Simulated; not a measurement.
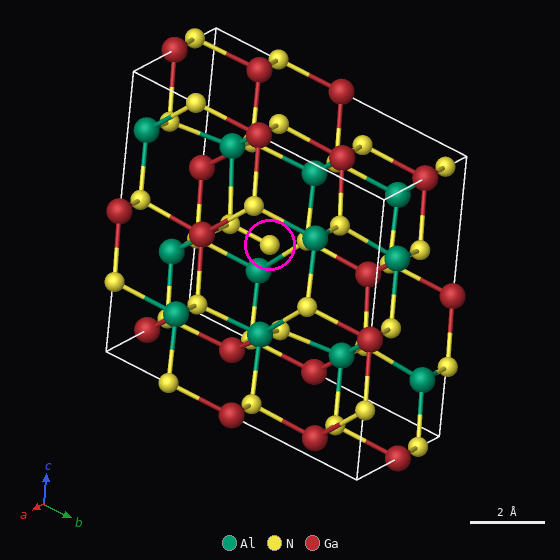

Structure drawing (ball-and-stick), viewed slightly off an axis. The parallelepiped is the supercell. The host is AlGaN2, in a cell of 32 sites, and the cell is neutral. A ring marks the defect's site.

**How does this supercell depart from the perfect host?**

Nitrogen on a gallium site (an antisite). It is bonded to one N at about 1.2 Å.

The atoms were relaxed in the host's cell with the program, DFT PBE, scalar-relativistic, plane waves, PAW.

The PBE relaxation behind this (32 atoms in its input) took 4.5 min of wall time on 4 threads of Arm Neoverse N1, with a peak memory of 1.2 GiB. The machine was shared with other jobs. The program was a development build.
